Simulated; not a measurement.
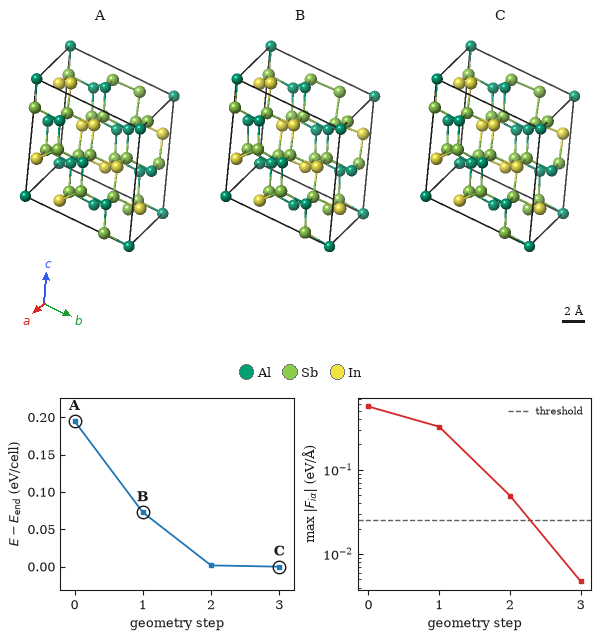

Frames of a relaxation of a defect cell of composition Al₈In₇Sb₁₇, marked on the history of the run. A ball-and-stick model of the cell of the calculation, seen slightly off an axis.

Case: Sb on a In site (c), charge +0, atoms relaxed at the host's cell.

All numbers below come from DFT PBE, scalar-relativistic, plane waves, PAW.

Input file:
```yaml
crystal:
  lattice:
    - [-9.076637343, 0.0, 6.4307108725]
    - [0.0, 9.076637343, -6.4307108725]
    - [0.0, -9.076637343, -6.4307108725]
  atoms:
    - { symbol: Al, position: [0.0, 0.25, 0.75] }
    - { symbol: Al, position: [0.0, 0.0, 1.0] }
    - { symbol: Al, position: [0.0, 0.5, 0.5] }
    - { symbol: Al, position: [0.0, 0.75, 0.25] }
    - { symbol: Al, position: [0.5, 0.5, 0.0] }
    - { symbol: Al, position: [0.5, 0.75, 0.75] }
    - { symbol: Al, position: [0.5, 0.25, 0.25] }
    - { symbol: Al, position: [0.5, 0.0, 0.5] }
    - { symbol: Sb, position: [0.25, 0.75, 0.0] }
    - { symbol: In, position: [0.25, 0.5, 0.25] }
    - { symbol: In, position: [0.25, 0.0, 0.75] }
    - { symbol: In, position: [0.25, 0.25, 0.5] }
    - { symbol: In, position: [0.75, 0.0, 0.25] }
    - { symbol: In, position: [0.75, 0.25, 0.0] }
    - { symbol: In, position: [0.75, 0.75, 0.5] }
    - { symbol: In, position: [0.75, 0.5, 0.75] }
    - { symbol: Sb, position: [0.0, 0.7588067331, 0.0088067331] }
    - { symbol: Sb, position: [0.0, 0.5088067331, 0.2588067331] }
    - { symbol: Sb, position: [0.0, 0.0088067331, 0.7588067331] }
    - { symbol: Sb, position: [0.0, 0.2588067331, 0.5088067331] }
    - { symbol: Sb, position: [0.5, 0.0088067331, 0.2588067331] }
    - { symbol: Sb, position: [0.5, 0.2588067331, 0.0088067331] }
    - { symbol: Sb, position: [0.5, 0.7588067331, 0.5088067331] }
    - { symbol: Sb, position: [0.5, 0.5088067331, 0.7588067331] }
    - { symbol: Sb, position: [0.25, 0.7411932669, 0.7411932669] }
    - { symbol: Sb, position: [0.25, 0.4911932669, 0.9911932669] }
    - { symbol: Sb, position: [0.25, 0.9911932669, 0.4911932669] }
    - { symbol: Sb, position: [0.25, 0.2411932669, 0.2411932669] }
    - { symbol: Sb, position: [0.75, 0.9911932669, 0.9911932669] }
    - { symbol: Sb, position: [0.75, 0.2411932669, 0.7411932669] }
    - { symbol: Sb, position: [0.75, 0.7411932669, 0.2411932669] }
    - { symbol: Sb, position: [0.75, 0.4911932669, 0.4911932669] }
  host:
    lattice:
      - [4.5383186715, 0.0, 0.0]
      - [0.0, 4.5383186715, 0.0]
      - [0.0, 0.0, 6.4307108725]
    atoms:
      - { symbol: Al, position: [0.0, 0.0, 0.0] }
      - { symbol: In, position: [0.5, 0.5, 0.5] }
      - { symbol: Sb, position: [0.0, 0.5, 0.2323865338] }
      - { symbol: Sb, position: [0.5, 0.0, 0.7676134662] }
basis:
  ecutwfc: 420
  xc_grid: 2
kpoints:
  mp_grid: { grid: [2, 2, 2], shift: [0.0, 0.0, 0.0] }
hamiltonian:
  xc: pbe
scf:
  occupations: { method: gaussian, width: 0.02 }
output:
  forces: true
  stress: false
  eigenvalues: true
  charged_corrections:
    defect_position: [0.25, 0.75, 0.0]
    epsilon: [[18.0148, 0.0, 0.0], [0.0, 18.0148, 0.0], [0.0, 0.0, 16.9512]]
  write_density: true
  write_potential: true
  elf: true
  volumetric_format: npy
relax:
  adjacent_minimum: "off"
  f_tol: 0.025
  max_steps: 45
```

Command:
```bash
dft run input.yaml --threads 4 --pin off --max-ram 10240MiB --backend cpu --events-out ev --progress --plain --runs-dir out
```

**Describe the path.**

The energy falls by 0.195 eV per cell of the calculation in 3 geometry steps. Largest force component: 0.56 eV/Å at the start, 0.0047 eV/Å at the end. The largest moves, 0.13 Å, are those of Sb17, Sb21, Sb25 and Sb26. Sb21 goes along [2 3 3]. Largest moves by element: Sb 0.13 Å, Al 0.05 Å, In 0.02 Å. The cell doesn't change. Among the contacts that change: Sb9–Sb17 2.848 → 2.970 Å, Al1–Sb19 2.717 → 2.705 Å, Al1–Sb20 2.717 → 2.706 Å, In10–Sb26 2.848 → 2.857 Å. Among the angles between lasting bonds that change: Sb9–Sb21–In13 105.6° → 102.0°, Al7–Sb21–Al8 113.3° → 116.2°, Sb20–In13–Sb21 105.6° → 102.7°. Cost: 2.6 min on 4 threads of Intel(R) Xeon(R) Processor @ 2.50GHz (Skylake/Cascade Lake), on a shared host, peak memory 4.3 GiB. From step 0 to 1: Sb atoms move most (0.20 Å), energy −0.122 eV per cell of the calculation. From step 1 to 3: Sb atoms move most (0.07 Å), energy −72.8 meV per cell of the calculation.
